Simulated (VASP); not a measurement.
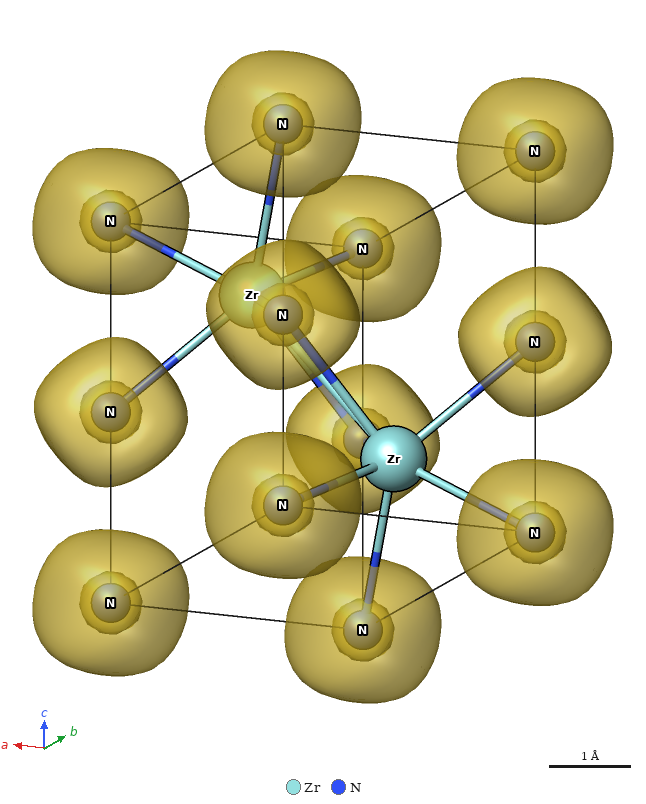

ZrN. Isosurface of the ELF at 0.65 (yellow), seen at an oblique angle. Core shells and regions of very low density are left out. Sticks mark near contacts.

Space group P-3m1; a structure from a database of computed crystals, not necessarily the ambient phase; not relaxed (largest force 0.3 eV/Å); computed pressure about −14 GPa in this cell.

Method: Kohn-Sham DFT of a periodic cell, LDA, VASP PAW LDA potentials, recommended (VASP 6.6.1).

Core electrons are frozen (PAW), and the valence fields are smoothed inside the atomic spheres.

```
Zr N
1.0
     3.20902    0.00000    0.00000
    -1.60451    2.77909    0.00000
     0.00000    0.00000    5.51692
Zr N
2 2
Direct
  0.66667 0.33333 0.74527
  0.33333 0.66667 0.25473
  0.00000 0.00000 0.00000
  0.00000 0.00000 0.50000
```

Question: Describe the localisation domains.

Answer: The ELF exceeds this value in two regions wrapped around N (the valence shell of each), counted in one cell of 4 atoms. Regions shared between cells count once. Along the contacts the grid gives the following. Zr–N (2.29 Å): the ELF peaks at about 0.80 in the valence shell of N, 0.6 Å from its nucleus, and drops to about 0.20 between the two atoms; no shared electron pair shows on this line. Zr–Zr (3.21 Å): the ELF is about 0.15 at the midpoint (no localised pair shows between them).

Time and hardware: the LDA single point behind this (4 atoms in its input) took 45 s of wall time on one MPI rank of AMD EPYC 9R45 (Zen 5). Launch command: `mpirun -np 1 vasp_std > vasp.out`. The host was shared with other jobs.
